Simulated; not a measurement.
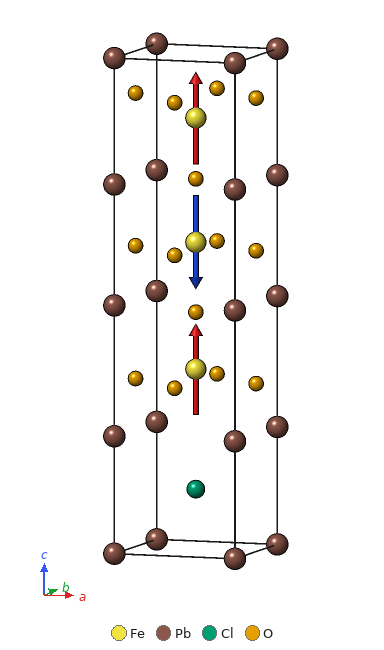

Spheres-only drawing of the structure, looking slightly off an axis. The simulation cell is drawn as a box. Arrows are the site magnetic moments above 0.25 μB (those induced on non-metal atoms are left out); longer means larger, and red and blue are up and down (without spin-orbit coupling the axis itself is arbitrary).

This is the lowest state found for Fe3Pb4ClO8. Theory: DFT, PAW plane waves, r2SCAN. Numerical settings: an energy cutoff of 500 eV, 5×5×2 k-mesh, Fermi-Dirac smearing of 0.055 eV, collinear spins.

**Which kind of magnetic order is this?**

Ferrimagnetic (within this cell). Site moments: 2 Fe +3.5 to +3.6 μB and 1 Fe −3.8 μB. The net spin moment of the whole cell is 4.7 μB, including what lies between the atoms and on sites without an arrow.

The structure is a structure as deposited in the Crystallography Open Database, scaled to 102.1 % of the listed volume; no relaxation was done. It was run through an electronic-structure code as a DFT input.

Cost: the run behind this (16 atoms in its input) took 4.9 min of wall time on 2 threads (processor not recorded). The program was a development build.
